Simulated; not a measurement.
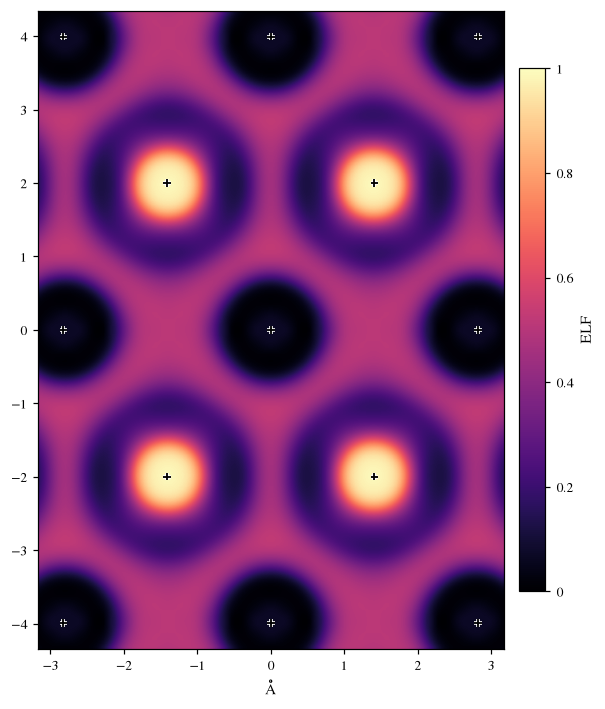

The electron localisation function on a plane through atoms (crosses mark nuclei in the plane).

Computed with DFT, r2SCAN, PAW with the program's default frozen-core files, scalar-relativistic; relaxation of cell and atoms.

Candidates:
A. BP, a = 3.18 Å, b = 3.18 Å, c = 4.56 Å, α = 90.00°, β = 90.00°, γ = 90.00°. Space group I-4m2; changed on purpose from its base cell (in-plane strain -0.01, out-of-plane length and atoms relaxed by PAW); computed pressure about 3 GPa in this cell.
B. AlCo, a = 2.82 Å, b = 2.82 Å, c = 2.82 Å, α = 90.00°, β = 90.00°, γ = 90.00°. Space group Pm-3m; a cell that goes back to a database of computed crystals (as listed there, or changed since), not necessarily the ambient phase; computed without spin polarisation.
C. ZrS2, a = 3.69 Å, b = 3.69 Å, c = 6.10 Å, α = 90.00°, β = 90.00°, γ = 120.00°. Space group P-3m1; a cell that goes back to a database of computed crystals (as listed there, or changed since), not necessarily the ambient phase.

Which system is this?

Candidate B: AlCo on the (011) plane of the conventional cell, which holds Al and Co. Al–Co (2.45 Å): the ELF is about 0.40 at the midpoint.

Time and hardware: 3 timed runs behind this (r2SCAN relaxation; inputs of 2 to 3 atoms) took 5.5 to 28 s of wall time each, on 1 to 2 threads of Intel Xeon 6975P-C (Granite Rapids). Launch command of the longest: `dft run input.yaml --threads 1 --pin off --max-ram 3072MiB --backend cpu --events-out ev --progress --plain --runs-dir out`. The hosts were shared, and the program was a development build.
